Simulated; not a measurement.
**Molecular dynamics of ZrO2 (part 4 of 4)**

The same run, continued: ZrO2 (Fm-3m, 18 atoms in the cell); DFT PBEsol, scalar-relativistic, plane waves, PAW, no spin polarisation; cutoff 420 eV, 2×2×2 k-mesh, Fermi–Dirac smearing of 0.2241 eV. The structure derives from an entry of the Crystallography Open Database. It belongs to a series of runs on one base structure; here: dynamics (NVT, Langevin thermostat) at 2600 K, volume × 1.1.

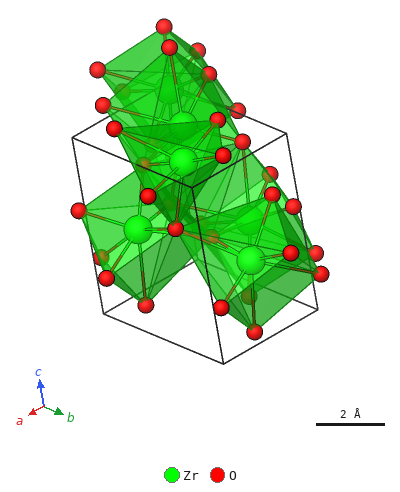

Fig. 1: The geometry at step 79 of the log (polyhedral view of the cell of the calculation, seen slightly off an axis; polyhedra are completed across the faces of the cell).

## Trajectory as extended XYZ, continued
```
18
Lattice="-2.6168 2.6168 5.2337 -5.2337 -2.6168 2.6168 2.6168 -2.6168 5.2337" Properties=species:S:1:pos:R:3:forces:R:3 step=63 time_fs=126.0 energy=-31526.47766 temperature=2611.3 pressure_GPa=5.00
Zr   -0.2142   -0.0737    0.1179    0.4373   1.2291  -2.4344
Zr   -2.9303    0.0479    2.1938   -0.0504   0.2735   0.2643
Zr   -2.8656   -2.4393    5.0437    4.1650  -1.9087   3.5693
Zr   -0.2536    0.2848    4.9194    2.6031  -1.4802   4.4022
Zr   -5.3806    0.0652    4.8954   -1.3467   2.6465  -0.1766
Zr   -2.4888    0.1089    8.0153   -4.3277  -2.6740  -2.9463
O    -3.9778   -1.2755    3.9811   -2.2825   2.7715  -0.6285
O    -0.9502    1.4641    3.6398   -1.7267   1.9327  -1.5009
O    -1.5577   -0.9498    6.2573    1.0126   0.1285   0.9244
O    -4.0613   -1.2502    9.2048    0.4038   0.5708   1.8895
O    -4.0605    1.4031    6.2988   -0.6908  -3.9633   2.2666
O    -3.6781   -4.3298    6.1431    2.3984   3.6777   0.9562
O    -1.1899    1.6515    6.2796   -2.2145  -1.1663  -0.9212
O    -1.1534   -1.0740    3.8048   -1.1622  -1.7476  -1.6815
O    -1.4767   -3.6832    6.4499    1.2405  -0.2195   0.7073
O     0.9640   -1.6201    6.2345    1.1384   3.6356   0.1303
O    -3.5439   -1.8154    7.1742   -0.5779  -1.0106  -3.2691
O    -1.4254   -1.2035    9.2205    0.9802  -2.6957  -1.5516
18
Lattice="-2.6168 2.6168 5.2337 -5.2337 -2.6168 2.6168 2.6168 -2.6168 5.2337" Properties=species:S:1:pos:R:3:forces:R:3 step=67 time_fs=134.0 energy=-31526.42373 temperature=1881.6 pressure_GPa=4.99
Zr   -0.2015   -0.0424    0.1101    0.3787   0.1682  -1.7975
Zr   -2.8503   -0.0177    2.1039    1.0711   1.1821   2.0268
Zr   -2.8704   -2.4274    5.0597    4.3273  -2.2739   3.7913
Zr   -0.2485    0.2809    4.9050    2.6175  -2.2958   5.8352
Zr   -5.3429    0.1135    4.8909   -1.9160   1.4831   1.2713
Zr   -2.4491    0.0772    8.0076   -5.2808  -2.6328  -3.4126
O    -3.9264   -1.2685    4.0271   -3.4405   3.1044  -1.5611
O    -1.0120    1.4603    3.7690   -2.1654   4.5467  -4.1297
O    -1.5882   -0.9785    6.2228    1.0760   0.1464   1.1276
O    -4.0622   -1.2240    9.2839    0.7681   0.3921   1.1129
O    -4.0712    1.3059    6.3512   -0.0349  -1.6588   1.2564
O    -3.6925   -4.2102    5.9867    3.2075   2.6058   2.7438
O    -1.2744    1.5823    6.3383   -2.2289  -0.1282  -1.5212
O    -1.1736   -0.9928    3.7759   -1.0964  -2.7581  -2.4109
O    -1.4622   -3.6749    6.4987   -0.2043  -1.5237   0.2060
O     0.8704   -1.5298    6.0879    2.2521   1.3181   0.1855
O    -3.5587   -1.7905    7.1659   -0.4986  -0.9173  -2.7103
O    -1.4061   -1.2251    9.2833    1.1673  -0.7583  -2.0134
18
Lattice="-2.6168 2.6168 5.2337 -5.2337 -2.6168 2.6168 2.6168 -2.6168 5.2337" Properties=species:S:1:pos:R:3:forces:R:3 step=71 time_fs=142.0 energy=-31527.98041 temperature=2396.2 pressure_GPa=-1.18
Zr   -0.1909   -0.0237    0.0567    1.1246   0.7994  -2.5376
Zr   -2.7635   -0.0457    2.0593   -0.0221   0.9314   1.4607
Zr   -2.8719   -2.4643    5.0802    3.5314  -0.2240   2.2826
Zr   -0.1806    0.2675    4.9395   -1.7058  -0.2895   1.9198
Zr   -5.3114    0.1367    4.8818   -2.1924   0.9477   1.9228
Zr   -2.4485    0.0768    7.9869   -1.9676  -0.5152  -2.2996
O    -3.9817   -1.2292    4.0722   -2.5794   1.6535  -0.9393
O    -1.1754    1.5140    3.6973    0.3550   1.3659  -1.8573
O    -1.5675   -1.0136    6.2372    0.7607   0.0352   0.9775
O    -4.1494   -1.1498    9.4125    1.8654  -0.3949  -0.5436
O    -4.0249    1.2774    6.3736   -0.9136  -0.8071   0.2633
O    -3.6198   -4.0251    5.9896   -1.9716  -1.3915   1.4292
O    -1.4203    1.5318    6.2808   -0.4570  -0.0001  -0.4977
O    -1.2117   -1.0214    3.6744    0.0546  -1.1884  -1.0386
O    -1.5316   -3.7733    6.6042    2.1963   0.3146   1.4370
O     0.8126   -1.3666    5.9088    2.4083  -1.5386   1.4812
O    -3.5912   -1.7302    7.1782   -0.0874   0.2507  -1.5999
O    -1.3054   -1.2330    9.2315   -0.3994   0.0511  -1.8603
18
Lattice="-2.6168 2.6168 5.2337 -5.2337 -2.6168 2.6168 2.6168 -2.6168 5.2337" Properties=species:S:1:pos:R:3:forces:R:3 step=75 time_fs=150.0 energy=-31528.05470 temperature=2087.0 pressure_GPa=0.30
Zr   -0.1948   -0.0072    0.0105    0.5286   1.4539  -3.1427
Zr   -2.7182   -0.0469    2.0283    0.1943   1.1786   1.7953
Zr   -2.8245   -2.5388    5.1082    0.7152   2.8112   1.0981
Zr   -0.1569    0.2721    5.0096   -3.0572   0.5429  -0.3566
Zr   -5.3121    0.1601    4.8833   -1.8865   0.2497   3.2367
Zr   -2.4425    0.0761    7.9617   -2.1865  -0.2947  -2.2792
O    -4.2217   -1.2093    4.1476    0.7878  -1.2241  -0.5259
O    -1.2620    1.5675    3.5602    0.7637  -0.2558  -0.4587
O    -1.4784   -1.0082    6.2715    0.2382  -0.4177   1.0923
O    -4.1466   -1.1526    9.5312    1.2322  -0.2677  -2.0052
O    -3.9649    1.2514    6.4462   -1.7931  -0.2823  -0.6315
O    -3.6747   -3.9772    5.9904   -1.3559  -1.4657   1.0763
O    -1.5402    1.6178    6.2417    2.5535  -1.7079   0.6367
O    -1.1756   -1.0206    3.6662   -0.2451  -0.8461  -0.3470
O    -1.5412   -3.8762    6.7417    2.3370   1.8242   0.9890
O     0.8586   -1.3104    5.7765    1.6552  -2.2910   2.2269
O    -3.6310   -1.6654    7.1447    0.2337   0.5798  -0.9916
O    -1.2905   -1.2420    9.1769   -0.7151   0.4123  -1.4131
18
Lattice="-2.6168 2.6168 5.2337 -5.2337 -2.6168 2.6168 2.6168 -2.6168 5.2337" Properties=species:S:1:pos:R:3:forces:R:3 step=79 time_fs=158.0 energy=-31527.58402 temperature=2109.2 pressure_GPa=3.47
Zr   -0.2114    0.0384   -0.0543    0.6102   0.1036  -2.7264
Zr   -2.6799   -0.0197    2.0468    2.0341   2.1900   1.5793
Zr   -2.8110   -2.5896    5.1143   -1.3649   2.8436   1.6633
Zr   -0.1553    0.3070    5.0611   -2.5665  -0.3164  -1.5687
Zr   -5.3110    0.1816    4.9089   -0.6858   0.9959   3.9820
Zr   -2.4550    0.0658    7.9390   -3.6561  -0.2840  -3.3428
O    -4.4298   -1.2675    4.2478    2.3861  -2.4227  -1.1907
O    -1.2914    1.5434    3.3951   -0.1211  -0.5198   0.7796
O    -1.3988   -0.9811    6.2526    0.2269  -0.9078   0.9093
O    -4.1017   -1.1174    9.6033    0.4820  -0.5276  -2.4500
O    -3.8966    1.2378    6.4702   -2.4900   0.2294  -1.7099
O    -3.7779   -4.0331    6.0234    2.6396   1.3924   0.4207
O    -1.5596    1.6662    6.2417    3.6543  -1.9282   0.2356
O    -1.1007   -1.0926    3.6235   -1.1398   0.3115   0.7320
O    -1.4526   -3.8549    6.8891    0.5167   0.8244  -0.0924
O     0.9465   -1.3426    5.6321   -0.4538  -0.6541   3.2316
O    -3.6365   -1.5886    7.1078   -0.4711  -0.2717  -0.7847
O    -1.3619   -1.2165    9.0277    0.3991  -1.0586   0.3320
18
Lattice="-2.6168 2.6168 5.2337 -5.2337 -2.6168 2.6168 2.6168 -2.6168 5.2337" Properties=species:S:1:pos:R:3:forces:R:3 step=83 time_fs=166.0 energy=-31527.69547 temperature=2296.4 pressure_GPa=4.49
Zr   -0.1700    0.0492   -0.1235    1.0543  -0.9695  -1.6731
Zr   -2.6296   -0.0285    2.0482    3.5170   3.2048   1.7397
Zr   -2.7906   -2.6247    5.1294   -1.8018   3.7837   1.0517
Zr   -0.1954    0.3410    5.1011   -1.3294  -0.8118  -2.3444
Zr   -5.2904    0.2486    4.9327    0.7987  -1.4183   4.5760
Zr   -2.4666    0.0471    7.9197   -4.0134   0.1119  -3.4867
O    -4.4899   -1.2668    4.2752    2.6206  -3.0950  -1.2790
O    -1.2648    1.4376    3.3440   -0.8059  -0.0575   1.2897
O    -1.3937   -1.0519    6.1101    0.2075  -1.1110   1.8489
O    -4.0856   -1.2024    9.6094   -1.1210   0.6131  -2.6807
O    -3.9362    1.2298    6.3447   -1.3294   0.4522  -0.7341
O    -3.7035   -4.1361    6.0062    2.7507   1.3915  -0.1541
O    -1.5084    1.6178    6.2193    2.8232  -1.4016   0.3995
O    -1.1325   -1.1187    3.6471   -0.5948  -0.4354  -0.4224
O    -1.3165   -3.9027    6.9860   -0.8887  -0.3498  -0.9613
O     1.0759   -1.3791    5.5776   -2.6336   1.1168   3.3209
O    -3.6876   -1.5159    7.0001   -0.5361  -0.7344  -0.3188
O    -1.4435   -1.3079    8.9356    1.2819  -0.2897  -0.1717
18
Lattice="-2.6168 2.6168 5.2337 -5.2337 -2.6168 2.6168 2.6168 -2.6168 5.2337" Properties=species:S:1:pos:R:3:forces:R:3 step=87 time_fs=174.0 energy=-31528.73277 temperature=2552.4 pressure_GPa=-0.13
Zr   -0.1139    0.0419   -0.1478    0.5348   0.3242   0.1115
Zr   -2.5961   -0.0031    2.0427    2.9767   3.9073   1.6552
Zr   -2.7705   -2.6287    5.1396   -1.8058   5.1145   0.3885
Zr   -0.2416    0.3460    5.0729   -0.2824  -1.1343  -1.7572
Zr   -5.2698    0.3385    4.9767    1.0737  -4.7877   1.8779
Zr   -2.5001    0.0459    7.9124   -1.5192   0.6856  -2.6434
O    -4.4020   -1.3697    4.2868    0.6208  -0.4251  -0.3658
O    -1.2251    1.4083    3.3706   -0.7552   0.2728   1.0702
O    -1.3200   -1.1758    6.0721   -0.4228  -0.7376   2.1818
O    -4.1483   -1.2697    9.5304    0.7284   0.0344  -2.4407
O    -3.9021    1.1910    6.2082   -0.7409   1.2348   0.5049
O    -3.4309   -4.1761    6.0341   -1.4603  -1.2090  -1.0008
O    -1.4731    1.5196    6.2740    1.3646  -1.1642  -0.0447
O    -1.2048   -1.1584    3.6818    0.3024  -0.7561  -1.6187
O    -1.2235   -3.9306    7.0053   -0.2918  -0.8959  -1.1923
O     1.0367   -1.3514    5.5770   -0.6001  -0.5709   2.2853
O    -3.7491   -1.4719    6.8804    0.0755  -0.0782   0.7229
O    -1.4139   -1.4032    8.7919    0.2016   0.1857   0.2655
18
Lattice="-2.6168 2.6168 5.2337 -5.2337 -2.6168 2.6168 2.6168 -2.6168 5.2337" Properties=species:S:1:pos:R:3:forces:R:3 step=91 time_fs=182.0 energy=-31528.24611 temperature=2219.8 pressure_GPa=-1.23
Zr   -0.0773    0.0323   -0.1230    0.7672   1.4555   0.0927
Zr   -2.5729    0.0324    2.0712    1.6222   4.0700   0.9977
Zr   -2.7264   -2.6243    5.1615   -0.0783   4.4076  -0.2946
Zr   -0.3021    0.3517    5.0248    1.2511  -1.4903  -0.6315
Zr   -5.2271    0.3842    4.9883    0.1957  -5.5050   0.7699
Zr   -2.5372    0.0701    7.9265   -0.6601  -0.5085  -2.1760
O    -4.2230   -1.4351    4.3220   -0.8723   0.5479  -0.6345
O    -1.2549    1.4651    3.4269   -0.4415  -0.4307   0.6549
O    -1.2582   -1.3549    6.1508   -1.0271   0.3439   1.4234
O    -4.1201   -1.3717    9.3965    0.5755   1.2183  -1.0757
O    -3.8200    1.1740    6.1134   -0.2053   1.5923   1.7731
O    -3.2037   -4.1842    6.0633   -3.4087  -2.1550  -0.7151
O    -1.3904    1.4570    6.3229   -0.0642  -1.0024  -0.1494
O    -1.1782   -1.2380    3.7978    0.3970  -0.3738  -2.5446
O    -1.1413   -3.9397    6.9632    0.6559  -1.2600  -0.6670
O     0.9760   -1.3238    5.5769    1.4198  -1.7431   1.6766
O    -3.8061   -1.4308    6.8723    0.3230   0.2913   0.5815
O    -1.3790   -1.4374    8.7113   -0.4498   0.5421   0.9187
```

This output came from the following input.

## Input
```yaml
crystal:
  lattice:
    - [-2.6168300927, 2.6168300927, 5.2336601854]
    - [-5.2336601854, -2.6168300927, 2.6168300927]
    - [2.6168300927, -2.6168300927, 5.2336601854]
  atoms:
    - { symbol: Zr, position: [0.0, 0.0, 0.0] }
    - { symbol: Zr, position: [0.3333333333, 0.3333333333, 0.0] }
    - { symbol: Zr, position: [0.1666666667, 0.6666666667, 0.5] }
    - { symbol: Zr, position: [0.5, 0.0, 0.5] }
    - { symbol: Zr, position: [0.6666666667, 0.6666666667, 0.0] }
    - { symbol: Zr, position: [0.8333333333, 0.3333333333, 0.5] }
    - { symbol: O, position: [0.2916666667, 0.6666666667, 0.125] }
    - { symbol: O, position: [0.625, 0.0, 0.125] }
    - { symbol: O, position: [0.4583333333, 0.3333333333, 0.625] }
    - { symbol: O, position: [0.7916666667, 0.6666666667, 0.625] }
    - { symbol: O, position: [0.9583333333, 0.3333333333, 0.125] }
    - { symbol: O, position: [0.125, 1.0, 0.625] }
    - { symbol: O, position: [0.875, 0.0, 0.375] }
    - { symbol: O, position: [0.2083333333, 0.3333333333, 0.375] }
    - { symbol: O, position: [0.0416666667, 0.6666666667, 0.875] }
    - { symbol: O, position: [0.375, 0.0, 0.875] }
    - { symbol: O, position: [0.5416666667, 0.6666666667, 0.375] }
    - { symbol: O, position: [0.7083333333, 0.3333333333, 0.875] }
basis:
  ecutwfc: 420
kpoints:
  mp_grid: { grid: [2, 2, 2], shift: [0.5, 0.5, 0.5] }
hamiltonian:
  xc: pbesol
scf:
  occupations: { method: fermi_dirac, width: 0.2241 }
  lower_state_search: "off"
  convergence: { dr2_threshold: 1.0e-07 }
output:
  forces: true
  stress: true
md:
  timestep: 2.0
  n_steps: 91
  ensemble: nvt_langevin
  temperature: 2600.0
  initial_velocities: maxwell_boltzmann
  seed: 66992
  friction: 0.05
```

Run as:
```bash
dft run input.yaml --threads 4 --pin off --max-ram 5120MiB --backend cpu --events-out ev --progress --plain --runs-dir out
```

## Results in brief

```tsv
quantity	value
outcome	finished
mean temperature over the second half	2676 K
trajectory	91 steps, 182 fs
ensemble	nvt_langevin
temperature in the input	2600.0 K
time step	2.0 fs
space group of the start (tolerance 0.01 Å)	Fm-3m (225)
electrons treated	144
potential energy (free energy of the electrons) (last step)	−31528.2461 eV
Fermi energy (last step)	12.046 eV
pressure (without the kinetic term) (last step)	−3.80 GPa
largest force (length of the vector) (last step)	5.562 eV/Å
hardware	4 threads of an x86-64 CPU, shared host
wall time	1.7 min (CPU time 6.2 min)
peak memory	0.81 GiB
```

## Remarks

The k-point mesh is coarse (a preliminary or cheap run), so energies and forces are approximate. The program warns: the SCF threshold is looser than advised for the printed stress. So short a trajectory is not equilibrated. The logged temperature at the start can lie below the typed one, since it is counted over all degrees of freedom.
